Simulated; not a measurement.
Cell and atoms:

```
In Ga P
1.0
     3.98936    0.00000    0.00000
     0.00000    3.98936    0.00000
     0.00000    0.00000    5.69099
In Ga P
1 1 2
Direct
  0.50000 0.50000 0.50000
  0.00000 0.00000 0.00000
  0.00000 0.50000 0.77111
  0.50000 0.00000 0.22889
```

What crystal do these data define?

Answer. It has the composition InGaP2. It belongs to space group P-4m2 (No. 115) and has a primitive tetragonal lattice. The cell comprises 1 formula unit: 1 In, 1 Ga, 2 P. The polyhedra are GaP4 tetrahedra; they share corners. Each In atom has four P in a tetrahedral arrangement at 2.52 Å around it. Each Ga has four P in a tetrahedral arrangement at 2.38 Å. P is coordinated by two In and two Ga in a tetrahedral arrangement (2.52 Å to In, 2.38 Å to Ga). The bonds build a three-dimensional framework.

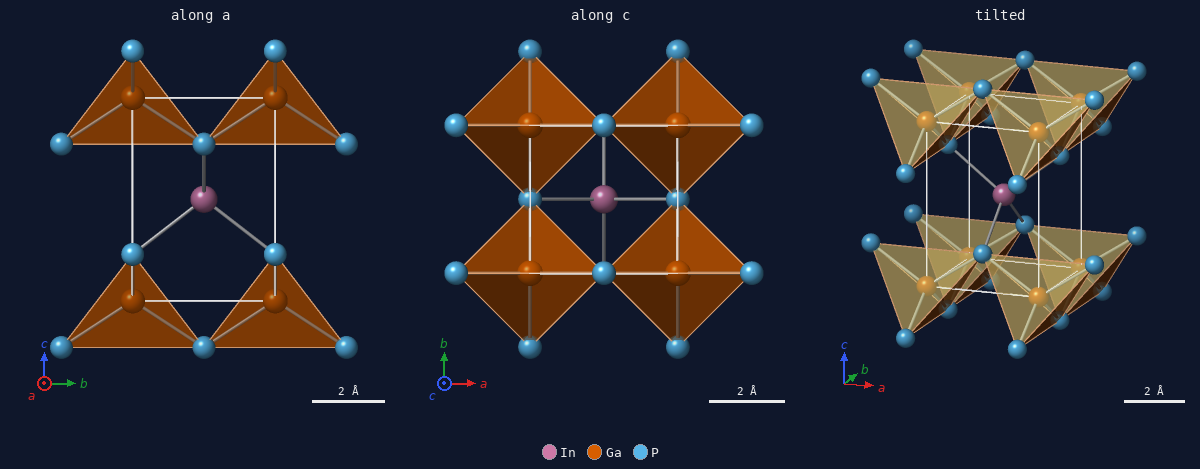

The crystal in a polyhedral representation, seen along the a axis, along the c axis and slightly off an axis. The wireframe shows the conventional unit cell. Some atoms of the next cells are drawn as well.

The cell started as a structure listed in the Materials Project, with elements exchanged, so it need not be a known form of the compound. Earlier steps of the study may have refined or changed the cell and positions. An electronic-structure calculation with the program was run on it.

Timing: the run behind this (8 atoms in its input, 3 SCF iterations) took 1.9 min (wall time) on one thread of Arm Neoverse V1, with a peak memory of 0.51 GiB. Command: `dft run input.yaml --threads 1 --pin off --max-ram 2560MiB --backend cpu --events-out ev --progress --plain --runs-dir out`. The host was shared, and the program was a development build.
